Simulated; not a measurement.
## Run report: Ta$_{8}$N$_{9}$, single-point calculation (part 2 of 2)

The same run, continued: Ta$_{8}$N$_{9}$ (slab, 34 atoms in the cell); DFT PBE+D3(BJ), scalar-relativistic, plane waves, PAW, no spin polarisation; cutoff 420 eV, 4×3×1 k-mesh, Gaussian smearing of 0.1 eV. The structure derives from an entry of the Crystallography Open Database. It belongs to a series of runs on one base structure; here: the whole at its places in the relaxed adsorbed structure.

### Output, continued
```
  k-point 0: bands = ["-64.7080", "-64.7053", "-64.6692", "-64.6689", "-64.6648", "-64.6219", "-64.5899", "-64.4559", "-64.4000", "-64.3608", "-64.3043", "-64.2636", "-64.2439", "-64.2111", "-64.2066", "-64.1764", "-31.7895", "-31.6111", "-31.6094", "-31.5954", "-31.5261", "-31.5099", "-31.5075", "-31.4661", "-31.4595", "-31.4450", "-31.3924", "-31.3658", "-31.3599", "-31.3558", "-31.3484", "-31.3429", "-31.3337", "-31.2659", "-31.2346", "-31.2176", "-31.1028", "-31.0941", "-31.0704", "-31.0490",
      "-31.0470", "-31.0127", "-30.9950", "-30.9445", "-30.9187", "-30.8969", "-30.8563", "-30.8141", "-30.8052", "-30.8026", "-30.7555", "-30.7092", "-30.6890", "-30.6827", "-30.6779", "-30.6747", "-30.6660", "-30.6473", "-30.6459", "-30.6165", "-30.5649", "-30.5323", "-30.4184", "-30.3725", "-20.0547", "-13.2622", "-12.1689", "-11.7826", "-11.7559", "-11.6824", "-11.6545", "-11.5537", "-11.5076", "-11.3753", "-10.9256", "-10.8910", "-10.8071", "-10.7918", "-10.3901", "-10.3263",
      "-10.2803", "-7.1349", "-4.5022", "-3.8690", "-3.8238", "-3.7889", "-3.7720", "-3.7567", "-3.3451", "-3.1834", "-3.1473", "-3.0994", "-2.9995", "-2.9352", "-2.7656", "-2.7175", "-2.5937", "-2.4780", "-2.3850", "-2.1835", "-2.1576", "-1.7772", "-1.6060", "-1.5899", "-1.4880", "-1.2329", "-1.1918", "-1.1621", "-1.0824", "-1.0112", "-0.9883", "-0.9516", "-0.7567", "-0.7233", "-0.6395", "-0.5696", "-0.4227", "-0.3843", "-0.1981", "-0.1623",
      "-0.1153", "0.0195", "0.0463", "0.0915", "0.1140", "0.3287", "0.3326", "0.4355", "0.6553", "0.8124", "0.9443", "0.9944", "1.1328", "1.2986", "1.5253", "1.6478", "1.7156", "1.8415", "2.1564", "2.5254", "2.5611", "2.9108", "3.1850", "3.2640", "3.2836", "3.5414", "3.7899", "4.0520", "4.0900", "4.2417", "4.2486", "4.4172", "4.5252", "4.6204", "4.8980", "5.0209", "5.1775", "5.4338", "5.5653", "5.6404",
      "5.7001", "5.7726", "6.0369", "6.1355", "6.1955", "6.2388", "6.4884", "6.5425", "6.8064", "6.8574", "6.9011", "6.9087", "6.9530", "7.1249", "7.1600", "7.2254", "7.2271", "7.3610", "7.4202", "7.4697", "7.4728", "7.6021", "7.8729"]
  k-point 1: bands = ["-64.7073", "-64.7060", "-64.6692", "-64.6689", "-64.6647", "-64.6219", "-64.5900", "-64.4559", "-64.4000", "-64.3608", "-64.3045", "-64.2636", "-64.2433", "-64.2115", "-64.2066", "-64.1764", "-31.7879", "-31.6022", "-31.6006", "-31.5490", "-31.5351", "-31.5171", "-31.5036", "-31.4736", "-31.4618", "-31.4506", "-31.4163", "-31.3827", "-31.3752", "-31.3561", "-31.3384", "-31.3350", "-31.3262", "-31.2764", "-31.2740", "-31.2253", "-31.0929", "-31.0689", "-31.0677", "-31.0524",
      "-31.0426", "-31.0129", "-30.9946", "-30.9419", "-30.9204", "-30.8999", "-30.8587", "-30.8058", "-30.8050", "-30.7662", "-30.7465", "-30.7059", "-30.7031", "-30.6983", "-30.6892", "-30.6868", "-30.6614", "-30.6466", "-30.6457", "-30.6040", "-30.5657", "-30.5404", "-30.4126", "-30.3766", "-20.0547", "-13.0072", "-12.3770", "-11.9916", "-11.6737", "-11.6629", "-11.6409", "-11.5544", "-11.5080", "-11.2666", "-11.0534", "-10.8047", "-10.7894", "-10.7682", "-10.4857", "-10.3430",
      "-10.2750", "-7.1338", "-4.1741", "-3.8857", "-3.8287", "-3.7747", "-3.7731", "-3.6729", "-3.6528", "-3.5453", "-3.5147", "-3.1416", "-3.0821", "-2.9531", "-2.8973", "-2.8795", "-2.6286", "-2.6026", "-2.3319", "-2.3036", "-2.2953", "-1.9709", "-1.4364", "-1.3931", "-1.3606", "-1.0862", "-0.9944", "-0.9810", "-0.9708", "-0.9637", "-0.8459", "-0.8398", "-0.4960", "-0.4525", "-0.4432", "-0.3618", "-0.2939", "-0.2491", "-0.2193", "-0.0860",
      "-0.0699", "-0.0237", "0.0405", "0.0857", "0.1999", "0.2586", "0.3597", "0.3779", "0.5772", "0.6889", "0.7392", "0.8442", "1.2590", "1.2759", "1.3260", "2.1509", "2.2030", "2.2330", "2.5034", "2.6429", "2.6507", "2.9101", "2.9992", "3.1376", "3.1398", "3.6074", "3.7480", "3.9126", "3.9245", "3.9639", "4.1657", "4.3279", "4.6471", "4.6932", "4.7840", "4.8970", "5.1976", "5.2812", "5.3244", "5.3874",
      "5.5355", "5.6976", "5.7474", "5.8682", "6.0869", "6.1436", "6.2611", "6.6788", "6.7318", "6.7739", "6.9528", "6.9731", "6.9930", "7.0709", "7.1600", "7.2076", "7.2218", "7.4107", "7.5543", "7.5572", "7.5822", "7.6796", "7.7280"]
  k-point 2: bands = ["-64.7024", "-64.7001", "-64.6747", "-64.6742", "-64.6585", "-64.6282", "-64.5883", "-64.4575", "-64.3943", "-64.3665", "-64.2985", "-64.2696", "-64.2384", "-64.2119", "-64.2062", "-64.1814", "-31.6912", "-31.5853", "-31.5583", "-31.5287", "-31.5102", "-31.4895", "-31.4755", "-31.4476", "-31.4357", "-31.4214", "-31.3700", "-31.3481", "-31.3423", "-31.3371", "-31.3178", "-31.2946", "-31.2745", "-31.2598", "-31.2397", "-31.2089", "-31.1241", "-31.1114", "-31.0733", "-31.0603",
      "-31.0303", "-31.0214", "-30.9884", "-30.9670", "-30.9467", "-30.9401", "-30.8881", "-30.8807", "-30.7983", "-30.7892", "-30.7834", "-30.7760", "-30.7366", "-30.7339", "-30.6867", "-30.6773", "-30.6670", "-30.6594", "-30.6511", "-30.6244", "-30.6153", "-30.5414", "-30.5093", "-30.4620", "-20.0547", "-13.0201", "-12.0363", "-11.8682", "-11.8351", "-11.7144", "-11.6330", "-11.6025", "-11.5328", "-11.3079", "-10.9077", "-10.8900", "-10.8169", "-10.7984", "-10.4350", "-10.3566",
      "-10.2999", "-7.1313", "-4.1787", "-3.8711", "-3.7957", "-3.5715", "-3.5568", "-3.5410", "-3.2060", "-3.1782", "-3.1483", "-3.0623", "-3.0254", "-2.7889", "-2.7566", "-2.5969", "-2.4244", "-2.3408", "-2.3288", "-2.1810", "-2.1556", "-1.9072", "-1.7928", "-1.5236", "-1.4981", "-1.3832", "-1.2893", "-1.1860", "-1.1235", "-1.1079", "-0.9237", "-0.8143", "-0.7829", "-0.7505", "-0.7174", "-0.5835", "-0.5378", "-0.3833", "-0.1900", "-0.1287",
      "-0.0875", "-0.0469", "0.0699", "0.0933", "0.2042", "0.2668", "0.2966", "0.4234", "0.4932", "0.5433", "0.6046", "0.8308", "0.9179", "1.5429", "1.8623", "1.9894", "2.0915", "2.2813", "2.3447", "2.6043", "2.6697", "2.7610", "3.0602", "3.1203", "3.2417", "3.4074", "3.8448", "3.8989", "4.0031", "4.0246", "4.1031", "4.1268", "4.3346", "4.5724", "4.8462", "5.0768", "5.2436", "5.2711", "5.3347", "5.4613",
      "5.5437", "5.6909", "5.7595", "5.8362", "5.9784", "6.1018", "6.1971", "6.4693", "6.7218", "6.7866", "6.8431", "6.8680", "6.9268", "6.9709", "7.1402", "7.1687", "7.2779", "7.4324", "7.5016", "7.5406", "7.5721", "7.6686", "7.7011"]
  k-point 6: bands = ["-64.6909", "-64.6882", "-64.6876", "-64.6848", "-64.6445", "-64.6422", "-64.5867", "-64.4592", "-64.3813", "-64.3795", "-64.2854", "-64.2828", "-64.2254", "-64.2247", "-64.1966", "-64.1911", "-31.5336", "-31.5199", "-31.5096", "-31.5003", "-31.4773", "-31.4750", "-31.4474", "-31.4358", "-31.4117", "-31.3830", "-31.3753", "-31.3722", "-31.3439", "-31.3193", "-31.2707", "-31.2609", "-31.2367", "-31.2156", "-31.1594", "-31.1539", "-31.1218", "-31.1181", "-31.0932", "-31.0703",
      "-31.0221", "-31.0186", "-31.0142", "-30.9990", "-30.9930", "-30.9728", "-30.9444", "-30.9379", "-30.8597", "-30.8557", "-30.8091", "-30.8019", "-30.7430", "-30.7230", "-30.7212", "-30.7090", "-30.6885", "-30.6847", "-30.6754", "-30.6461", "-30.6243", "-30.6065", "-30.5566", "-30.5484", "-20.0546", "-12.5175", "-12.2625", "-12.0464", "-11.8325", "-11.6859", "-11.6589", "-11.5850", "-11.5239", "-11.1782", "-11.0396", "-10.9305", "-10.7694", "-10.6779", "-10.5471", "-10.4166",
      "-10.2823", "-7.1279", "-3.8738", "-3.8149", "-3.6212", "-3.4477", "-3.3233", "-3.2177", "-3.1908", "-3.1620", "-3.0972", "-2.9742", "-2.7852", "-2.7479", "-2.7003", "-2.5864", "-2.5462", "-2.2795", "-2.1800", "-2.1523", "-2.0896", "-1.9288", "-1.8566", "-1.7431", "-1.6053", "-1.4640", "-1.3147", "-1.2575", "-1.2145", "-1.1855", "-1.0101", "-0.9781", "-0.8892", "-0.6794", "-0.5755", "-0.5546", "-0.4843", "-0.3219", "-0.2651", "-0.2049",
      "-0.0429", "-0.0070", "0.0626", "0.0815", "0.1646", "0.1941", "0.2862", "0.3217", "0.4623", "0.5168", "0.5662", "0.6934", "0.8888", "1.8369", "2.0037", "2.1954", "2.4401", "2.4884", "2.6461", "2.6958", "2.8058", "2.9454", "2.9701", "3.0021", "3.1359", "3.2444", "3.4566", "3.6919", "3.7173", "3.7558", "3.7959", "3.8180", "4.2535", "4.8705", "4.9706", "5.0071", "5.0663", "5.1045", "5.2650", "5.3707",
      "5.4092", "5.5201", "5.5544", "5.6969", "5.7951", "5.9031", "6.0992", "6.2806", "6.3390", "6.4321", "6.5097", "6.5425", "6.7044", "6.8414", "6.9083", "7.0808", "7.1306", "7.2523", "7.3674", "7.4369", "7.4742", "7.5818", "7.6597"]
```

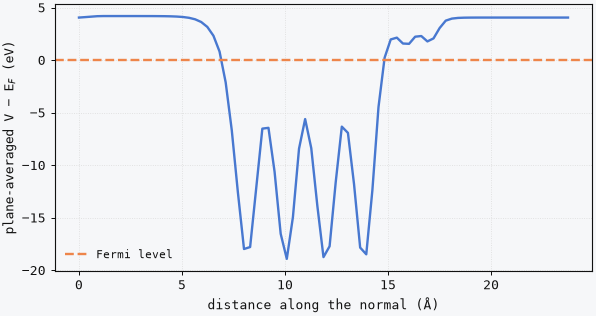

Figure 1. Plane average of the electrostatic potential energy of an electron across the cell, from the Fermi level. The vacuum level lies 4.05 eV above the Fermi level on the upper side and 4.20 eV on the lower.

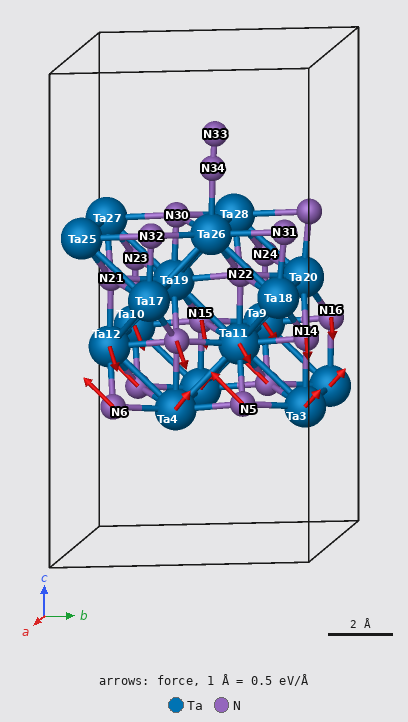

Figure 2. Forces on the atoms as red arrows (ball-and-stick view of the cell of the calculation, with the vacuum cut short, seen slightly off an axis; atoms are numbered from 1 in the order of the input); the smallest are left out. The largest act on N5 (0.72 eV/Å); N7 (0.70 eV/Å); N8 (0.67 eV/Å); N6 (0.66 eV/Å), among others. The geometry is not a stationary point of this energy.

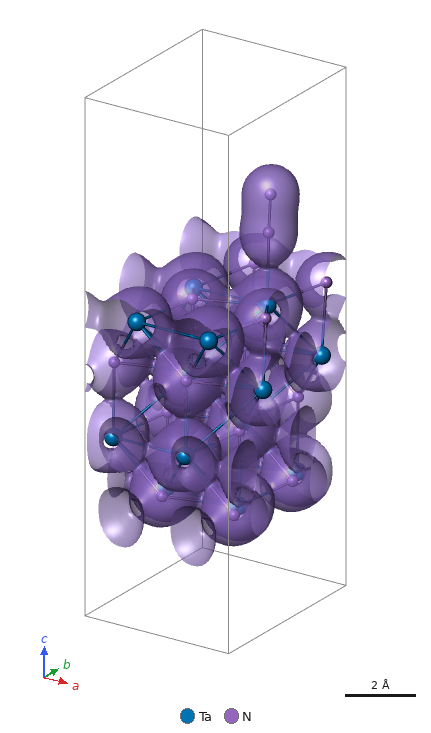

Figure 3. Isosurface of the valence pseudo-density at 0.5 e/Å³ (purple), seen slightly off an axis. Sticks mark near contacts. At this value the density is joined into sheets; it holds about 80 % of the electrons treated as valence (semicore included). It is pinched off along the Ta–Ta (2.86 Å) contacts. On the grid the lowest density along these lines, outside the cores, is 4.3 e/Å³ (N–N, 1.12 Å), 0.8 e/Å³ (Ta–N, 2.07 Å), 0.34 e/Å³ (Ta–Ta, 2.86 Å) and 0.69 e/Å³ (Ta–N, 2.12 Å). The plotted fields are those of the smooth pseudo-waves, so they aren't physical inside the PAW spheres.

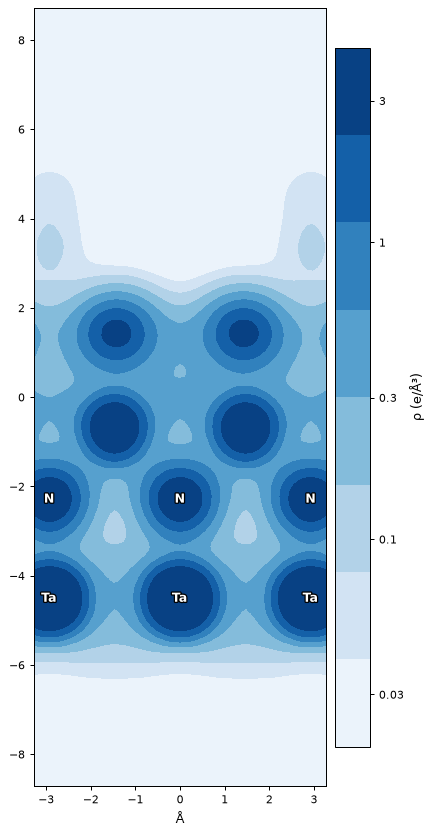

Figure 4. Valence charge density (pseudo) on the (010) plane of the calculation cell, a cut from vacuum to vacuum. The section cuts through Ta and N sites. Ta–N (2.22 Å): ρ at the midpoint is about 0.55 e/Å³. The density dies away to nearly zero in the vacuum.

### Summary

| quantity | value |
| --- | --- |
| outcome | converged |
| electrons treated | 298 |
| free energy | −165858.7323 eV |
| work function, top face | 4.05 eV |
| work function, bottom face | 4.20 eV |
| Fermi energy | 3.906 eV |
| gap on the k-point mesh | none (metallic) |
| work function (upper face) | 4.05 eV |
| largest force (length of the vector) | 0.721 eV/Å |
| hardware | 4 threads of Arm Neoverse V2, 24 GiB of memory available, shared host |
| wall time | 53 s (CPU time 3.5 min) |
| peak memory | 3.6 GiB |

### Notes

Spin–orbit coupling is left out, which matters for Ta.
